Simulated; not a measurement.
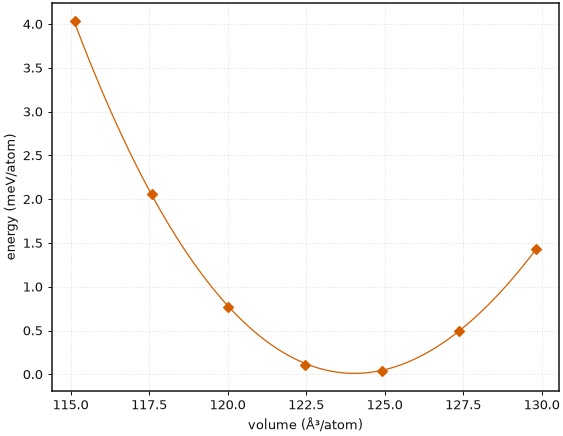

The figure shows the energy against volume for Cs, space group Im-3m (No. 229).

The given structure:
```xyz
1
Lattice="-3.1285 3.1285 3.1285 3.1285 -3.1285 3.1285 3.1285 3.1285 -3.1285" Properties=species:S:1:pos:R:3 pbc="T T T"
Cs    0.0000    0.0000    0.0000
```

Computed with an electronic-structure code: plane-wave DFT, no spin polarisation; energies at scaled volumes of the given cell, shape and fractions fixed, counted from the fit's minimum, third-order Birch-Murnaghan fit. Level: r2SCAN.

| setting | value |
| --- | --- |
| k mesh | 6×6×6 |
| occupations | Fermi–Dirac |
| smearing width | 0.05 eV |
| potentials | built-in PAW |
| wave cutoff | 500 eV |
| density cutoff | 2000 eV |

This calculation gives: equilibrium volume 124.04 Å³/atom and bulk modulus 1.80 GPa.

Now the level changes from r2SCAN to PBE. The second calculation uses wave cutoff 420.0 eV. What happens?

The equilibrium volume falls from 124.04 to 117.43 Å³/atom (−5.3 %) and the bulk modulus rises from 1.80 to 1.90 GPa (+5.6 %).

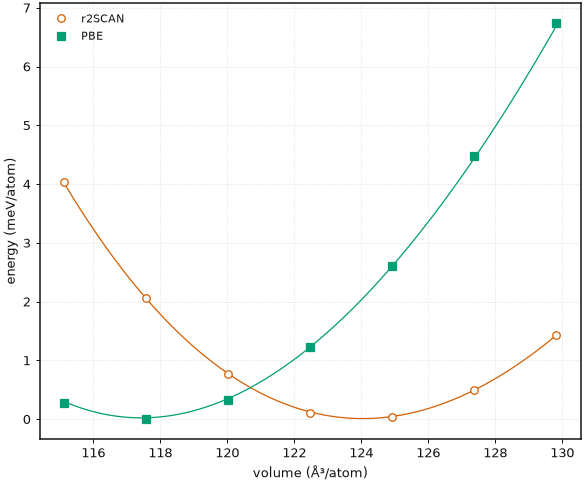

The two results together.

V0 and the bulk modulus come from third-order Birch–Murnaghan fits.

Wall times: PBE single point (7 runs), 0.94 to 1.4 s each; r2SCAN single point (7 runs), 2.7 to 4 s each; PBE equation of state, 7.6 s; r2SCAN equation of state, 22 s. They ran on 2 threads of AMD EPYC 7R43 (Zen 3). Each time covers all that its run computed. The hosts were shared, and the program was a development build.
